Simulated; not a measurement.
## Energy of AlNi along a strain of the cell

System: AlNi (P4/mmm, 2 atoms in the cell).
Method: DFT PBE, scalar-relativistic, plane waves, PAW, no spin polarisation.

The 5 runs differ only in the geometry, by a strain of the cell at fixed fractional positions. Against run 3, the strain is εxx = η and εyy = η. The structure derives from an entry of the Crystallography Open Database.

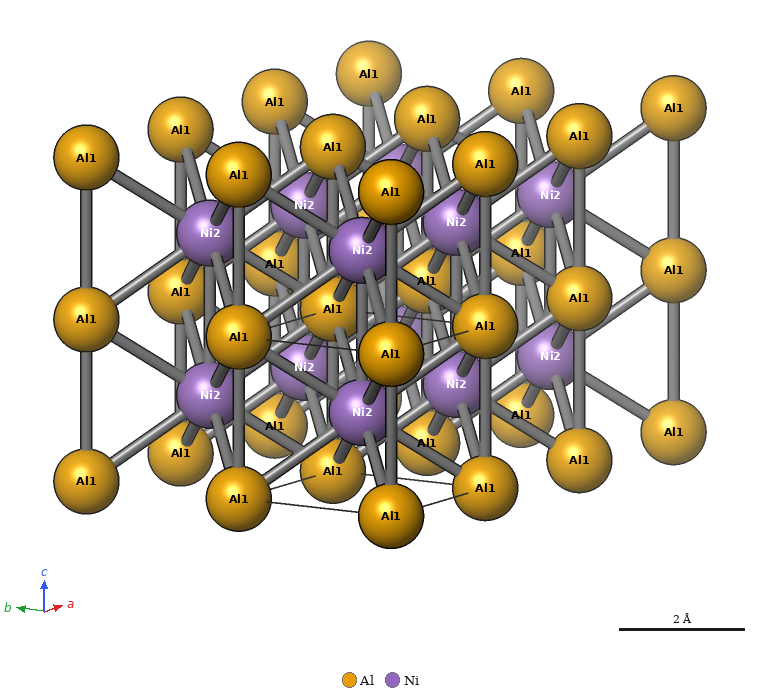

Figure 1. The structure of run 3 (ball-and-stick view of the cell of the calculation, repeated 3 × 2 × 2, seen at an oblique angle; atoms are numbered from 1 in the order of the input).

## Input of run 3
```yaml
crystal:
  lattice:
    - [2.881, 0.0, 0.0]
    - [0.0, 2.881, 0.0]
    - [0.0, 0.0, 2.65052]
  atoms:
    - { symbol: Al, position: [0.0, 0.0, 0.0] }
    - { symbol: Ni, position: [0.5, 0.5, 0.5] }
basis:
  ecutwfc: 420
kpoints:
  mp_grid: { grid: [16, 16, 16] }
hamiltonian:
  xc: pbe
scf:
  occupations: { method: gaussian, width: 0.15 }
output:
  forces: true
  stress: true
  eigenvalues: true
```

Command:
```bash
dft run input.yaml --threads 1 --pin off --max-ram 2560MiB --backend cpu --events-out ev --progress --plain --runs-dir out
```

Run 4 differs from it as follows:
```diff
-    - [2.881, 0.0, 0.0]
-    - [0.0, 2.881, 0.0]
+    - [2.99624, 0.0, 0.0]
+    - [0.0, 2.99624, 0.0]
```

## Results, with one run withheld

| run | strain parameter η (%) | free energy per atom, from the lowest run given (meV) | pressure (GPa) |
| --- | --- | --- | --- |
| 1 | −8.0000 | 433.19 | 73.75 |
| 2 | −4.0000 | 146.66 | 41.69 |
| 3 | 0.0000 | 1.39 | 19.40 |
| 4 | 4.0000 | ? | ? |
| 5 | 8.0000 | 0.00 | −6.36 |

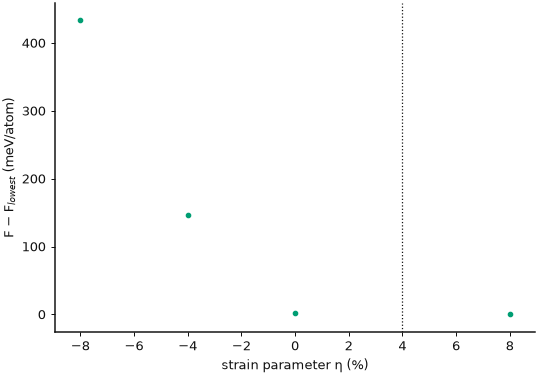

Figure 2. Free energy per atom of the runs given; the dotted line marks run 4.

Estimate the energy of run 4 from the others.

A quadratic polynomial in the coordinate, fitted to the 4 runs given, misses them by at most 9.79 meV per atom. With x = η + 1.0000, it reads F = 24.273 − 33.685 x + 3.4582 x² (meV per atom). At run 4 it gives −57.70 meV per atom, and the run itself gives −38.25. The fit has its minimum at η = 3.8703 %.

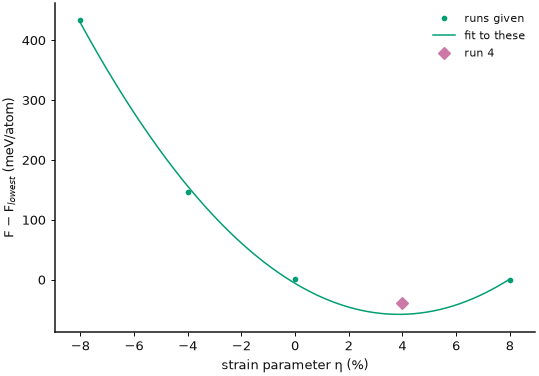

Figure 3. The fit and the withheld run.

## Output, shortened to warnings, some set-up lines, iterations and results (run 4)
```
Basis set: ecut = 420 eV, 457 PW (Γ), exchange–correlation on 48×48×36 points (8 copies of the dense FFT grid, shifted against one another)
Symmetry: 16 space group operations
k-points: 405 of 4096
Initial density: superposition of atomic densities (neutral atoms: chi_scale 0, normalization atom), corrected by the library's trained network
[...]
SCF iter   1: F=—  HF=-6378.457869 eV  |F-HF|=—  |Δ(HF+E_count)|=         —  Δρ=3.16e-3  dr2=1.21e-3  ethr=1.77e-3  ⟨swp⟩=4.5  Hψ=27369  notcnv=0
SCF iter   2: F=—  HF=-6378.457763 eV  |F-HF|=—  |Δ(HF+E_count)|=   1.06e-4  Δρ=1.41e-3  dr2=3.24e-4  ethr=5.78e-6  ⟨swp⟩=2.4  Hψ=12210  notcnv=0
SCF iter   3: F=—  HF=-6378.457749 eV  |F-HF|=—  |Δ(HF+E_count)|=   1.36e-5  Δρ=1.66e-4  dr2=5.68e-6  ethr=1.54e-6  ⟨swp⟩=1.1  Hψ=6062  notcnv=0
SCF iter   4: F=—  HF=-6378.457708 eV  |F-HF|=—  |Δ(HF+E_count)|=   4.10e-5  Δρ=2.15e-5  dr2=2.87e-8  ethr=2.70e-8  ⟨swp⟩=2.1  Hψ=8901  notcnv=0
SCF iter   5: F=-6378.457709 eV  HF=-6378.457709 eV  |F-HF|=5.32e-9  |Δ(HF+E_count)|=   3.62e-8  Δρ=8.78e-6  dr2=8.42e-9  ethr=1.37e-10  ⟨swp⟩=2.0  Hψ=9746  notcnv=0
SCF iter   6: F=-6378.457709 eV  HF=-6378.457709 eV  |F-HF|=8.60e-10  |Δ(HF+E_count)|=  3.92e-10  Δρ=2.43e-6  dr2=7.20e-10  ethr=4.01e-11  ⟨swp⟩=3.2  Hψ=20475  notcnv=0
SCF 1 converged in 6 iterations: F = -6378.457709 eV  dr2 = 7.20e-10
SCF converged after 6 iterations
Free energy (F): -6378.457709 eV
Harris-Foulkes:  -6378.457709 eV  (|F-HF|=8.60e-10)
Internal energy: -6378.446280 eV  (E = F + TS)
E sigma→0 (E₀):  -6378.451994 eV
Entropy (-TS):   -0.011429 eV (-5.714 meV/atom)
Fermi energy:    14.086897 eV
--- Per-component energies (eV) ---
  E_band       = -335.040362
  E_kinetic    = 311.187232
  E_local      = -4456.121856  (includes V_loc(G=0)·N_el)
  E_nonlocal   = 647.382740
  E_hartree    = 1918.804959
  E_xc         = -126.422907
  E_vxc        = -140.816926  (∫ρ·V_xc dr)
  E_paw        = -2099.987817  (= ΣΔE_a)
  E_vpaw       = -534.284252  (= ΣTr[D̂ρ^β])
  E_aug_tail   = 0.000519  (compensation charges beyond the density's cutoff)
  E_ewald      = -2573.289149
  E_smearing   = -0.011429  (= −TS)
  E_closure    = -0.000000  (closes the sum)
  Σ components = -6378.457709   (vs F -6378.457709, Δ=0.00e0)
--- Forces (eV/Å), atoms counted from 1 ---
  atom   1  Al     0.00000000     0.00000000     0.00000000
  atom   2  Ni     0.00000000     0.00000000     0.00000000
  max |Σ_I F_I| component: 0.00e0 eV/Å
--- Stress (GPa, compression-positive) ---
       -0.583129       0.000000       0.000000
        0.000000      -0.583129       0.000000
        0.000000       0.000000      13.288808
  P = ⅓ Tr σ = 4.0408 GPa (40.408 kbar)
```

Notes: The run has no spin polarisation, so a magnetic state may lie lower.

Timing: 5 timed runs behind this (PBE single point; inputs of 2 atoms) took 6.7 to 18 s of wall time each (median 15 s), on one thread of Intel Xeon at 2.5 GHz (Skylake/Cascade Lake). The hosts were shared, and the program was a development build.
